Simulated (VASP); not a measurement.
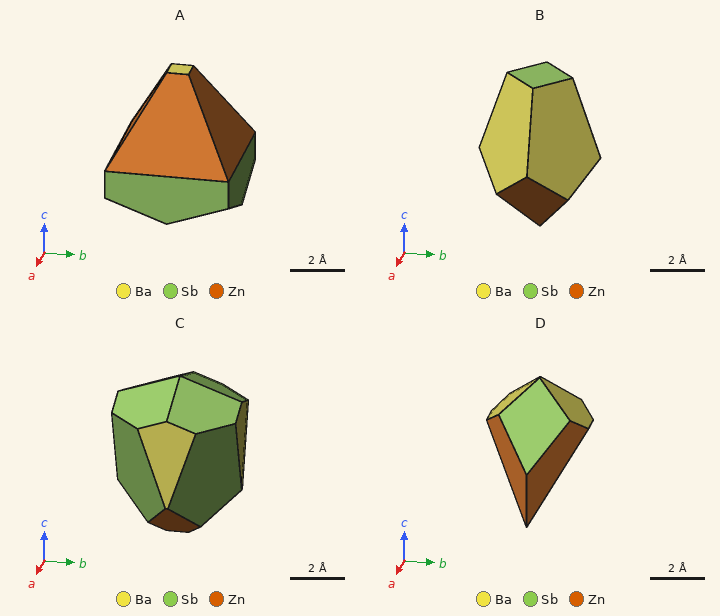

Computed Voronoi cells of the 4 sites of this structure, drawn to one scale and in one orientation; each face has the colour of the neighbour behind it.

BaZn2Sb2, space group I4mm (No. 107), a = 4.699 Å, b = 4.699 Å, c = 21.065 Å, α = 90.00°, β = 90.00°, γ = 90.00°

```csv
site,Wyckoff,x,y,z
Ba,2a,0.5000,0.5000,0.3710
Sb1,2a,0.0000,0.0000,0.3333
Sb2,2a,0.5000,0.5000,0.1822
Zn,4b,0.5000,0.0000,0.2467
```

Source: a cell listed in the Materials Project, as set up for an electronic-structure calculation.

Which cell belongs to which site?

A is Sb2 (14 faces above 1 % of the solid angle, 71.8 Å³, mostly facing Zn); B is Sb1 (9 faces above 1 % of the solid angle, 36.9 Å³, facing Ba 51 %, Zn 47 %); C is Ba (17 faces above 1 % of the solid angle, 69.3 Å³, mostly facing Sb); D is Zn (10 faces above 1 % of the solid angle, 27.3 Å³, facing Sb 59 %, Zn 28 %, Ba 12 %).

The PBE single point behind this (5 atoms in its input) took 41 min on one MPI rank of Intel Xeon Platinum 8259CL (Skylake/Cascade Lake). Launch command: `mpirun -np 1 vasp_std > vasp.out`. The host was shared with other jobs, which can slow a run.
